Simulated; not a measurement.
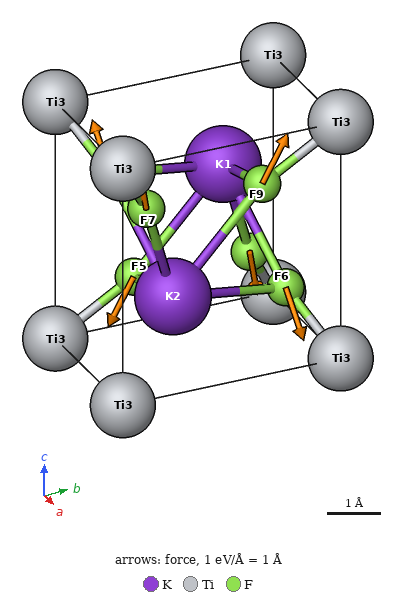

Starting geometry of solid K2TiF6 (set up in P-3m1) (coarse preliminary run) with the computed forces as orange arrows. Style: ball-and-stick. Shown: the cell of the calculation, slightly off an axis.

These are results of DFT r2SCAN, scalar-relativistic, plane waves, PAW, not measurements.

Input file:
```yaml
crystal:
  lattice:
    - [5.715, 0.0, 0.0]
    - [-2.8575, 4.9493351826, 0.0]
    - [0.0, 0.0, 4.656]
  atoms:
    - { symbol: K, position: [0.3333333333, 0.6666666667, 0.7] }
    - { symbol: K, position: [0.6666666667, 0.3333333333, 0.3] }
    - { symbol: Ti, position: [0.0, 0.0, 0.0] }
    - { symbol: F, position: [0.156, 0.844, 0.244] }
    - { symbol: F, position: [0.156, 0.312, 0.244] }
    - { symbol: F, position: [0.688, 0.844, 0.244] }
    - { symbol: F, position: [0.844, 0.156, 0.756] }
    - { symbol: F, position: [0.312, 0.156, 0.756] }
    - { symbol: F, position: [0.844, 0.688, 0.756] }
basis:
  ecutwfc: 500
kpoints:
  mp_grid: { grid: [6, 6, 4] }
hamiltonian:
  xc: r2scan
scf:
  occupations: { method: gaussian, width: 0.1 }
output:
  forces: true
  stress: true
  eigenvalues: true
relax:
  adjacent_minimum: "off"
  f_tol: 0.05
  max_steps: 80
  cell: { stress_tol: 0.5 }
```

Run as
```bash
dft run input.yaml --threads 2 --pin off --max-ram 5120MiB --backend cpu --events-out ev --progress --plain --runs-dir out
```

### Is this structure relaxed? If not, where do the atoms go?

It isn't relaxed: the largest force vector, on F atoms, is 1.11 eV/Å. The final displacements follow the starting forces only in part (cosine between the two patterns 0.76). After 2 accepted moves (3 points after the start) the energy has fallen by 28.2 meV per atom. Largest force component: 0.98 eV/Å at the start, 0.05 eV/Å at the end. The pressure goes from −4.24 to −0.25 GPa. At 1 point the geometry stayed and the basis and grid were re-selected for the new cell (energy shift of 0.2 meV per atom at most each time). The largest moves relative to the cell, 0.083 Å, are those of F4, F5, F6, F7, F8 and F9. F9 goes roughly along +c. By element the largest moves are F 0.083 Å, K 0.007 Å. Ti stays in place. The volume changes by −1.5 %, with a = b 5.715 → 5.704 Å (−0.2 %), c 4.656 → 4.606 Å (−1.1 %). Among the contacts that change: K1–F4 3.082 → 2.986 Å, Ti3–F4 1.917 → 1.875 Å, K1–F4 (another image) 2.755 → 2.781 Å, K1–Ti3 3.583 → 3.574 Å. Among the angles between lasting bonds that change: F4–Ti3–F8 91.5° → 87.9°, F4–Ti3–F5 88.5° → 92.1°, K2–F8–Ti3 165.9° → 162.3°. The space group stays P-3m1 (No. 164). The run took 33 s on 2 threads of Arm Neoverse V2 (shared host), peak memory 0.81 GiB.
